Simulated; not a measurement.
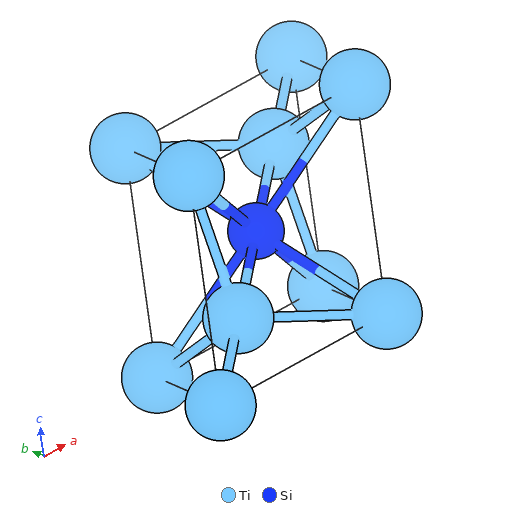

System: Ti₃Si, space group Fm-3m (No. 225). The picture shows the cell.

The given structure:
```yaml
crystal:
  lattice:
    - [0.00000, 3.10797, 3.10797]
    - [3.10797, 0.00000, 3.10797]
    - [3.10797, 3.10797, 0.00000]
  atoms:
    - { symbol: Ti, position: [0.75000, 0.75000, 0.75000] }
    - { symbol: Ti, position: [0.25000, 0.25000, 0.25000] }
    - { symbol: Ti, position: [0.00000, 0.00000, 0.00000] }
    - { symbol: Si, position: [0.50000, 0.50000, 0.50000] }
```

Method: homogeneous strain of a crystal along one Voigt pattern with engineering shear, fractional coordinates fixed, by plane-wave density functional theory with PAW datasets, free energies less that of the undisturbed cell; scalar-relativistic. Level: PBEsol, collinear spin.

| setting | value |
| --- | --- |
| wave cutoff | 420 eV |
| k mesh | 14×14×14 |
| occupations | Gaussian |
| smearing width | 0.15 eV |
| k shift | (0, 0, 0) (mesh steps) |
| start | relaxed |
| strain pattern | (0, 0, 1, 0, 0, 0) (xx yy zz yz xz xy with engineering shear) |

Predict the energy change and tensile stress summed over the strain pattern against strain. The strain takes the values −0.04, −0.03, −0.02, 0.00, 0.01, 0.02, 0.03, 0.04.

The energy rises on both sides of the starting structure, which is therefore the lowest of these points. The energy change is 12.94 meV/atom at strain −0.04 and 10.92 meV/atom at 0.04; the lowest computed point is at strain 0.00 (0.00 meV/atom), in a single well. The tensile stress summed over the strain pattern rises from −7.3 GPa at strain −0.04 to 5.5 GPa at 0.04, and changes sign near 0.00. The slope of stress against strain at the start, which at zero pressure is the clamped-ion constant C33, is 158 GPa.

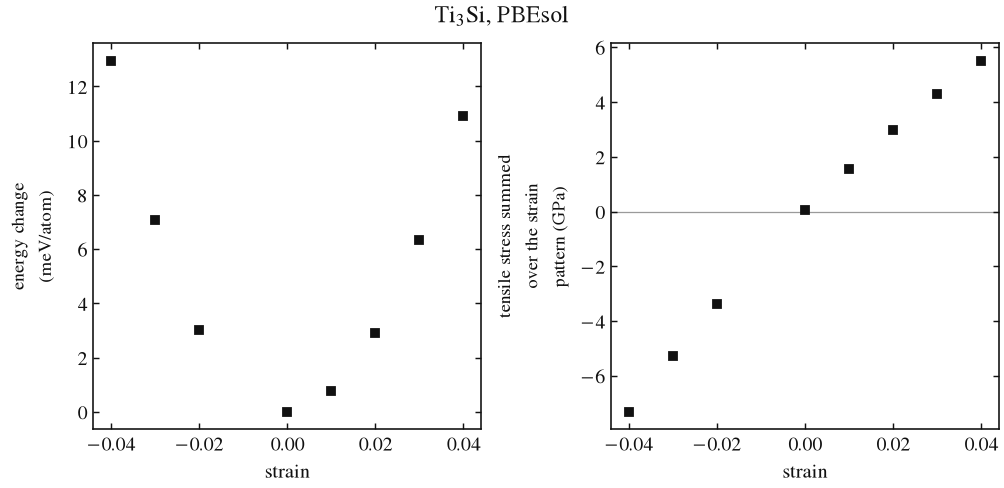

Caveats: state may not be the lowest.

Timing: 8 of the runs behind this (PBEsol single point; inputs of 4 atoms) needed 19 to 56 s of wall time each (median 51 s), on one thread of Intel Xeon Platinum 8488C (Sapphire Rapids). Launch command: `dft run input.yaml --threads 1 --pin off --max-ram 2560MiB --backend cpu --events-out ev --progress --plain --runs-dir out`. The hosts were shared, and the program was a development build.
